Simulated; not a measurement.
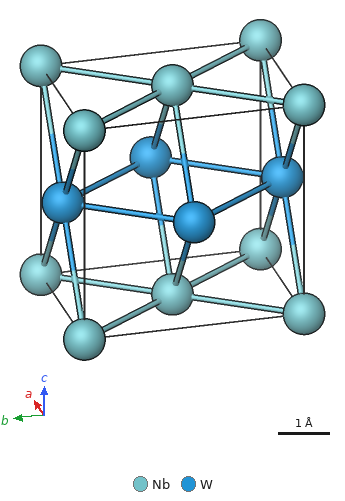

Normal modes of a crystal of NbW, space group Cmmm (No. 65), at the zone centre. A ball-and-stick model of the conventional cell (2 times the calculation's cell), seen from a free direction. Lengths and directions refer to the drawn axes.

Level of theory: DFT LDA, scalar-relativistic, plane waves, PAW. Set-up: plane-wave cutoff 420 eV; k-point mesh 16 × 16 × 10; occupations fermi dirac; smearing width 0.15 eV; no spin polarisation.

The frequencies depend somewhat on the k-mesh and the smearing.

Question: List the optical modes.

Answer: The calculation's cell holds 2 atoms, so there are 3 optical modes, in 3 levels. The optical modes span B₂u + B₃u + B₁u. No level is unstable.

| level | symmetry | frequency (cm⁻¹) | activity |
| --- | --- | --- | --- |
| 1 | B₂u | 169 | infrared-active |
| 2 | B₃u | 181 | infrared-active |
| 3 | B₁u | 237 | infrared-active |

In this calculation the crystal has no gap, so free carriers would screen its infrared response.

The modes drawn as arrows:

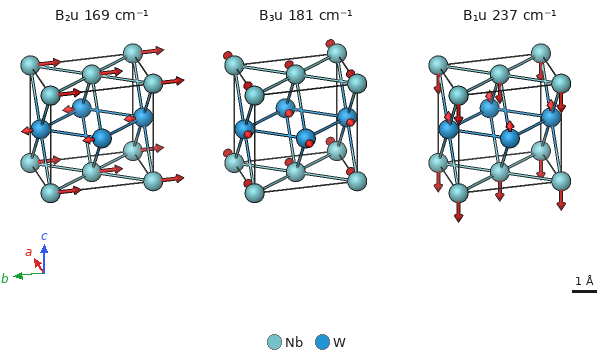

Run time: the LDA phonon run behind this needed 2.2 min of wall time on one thread (processor not recorded). The program was a development build.
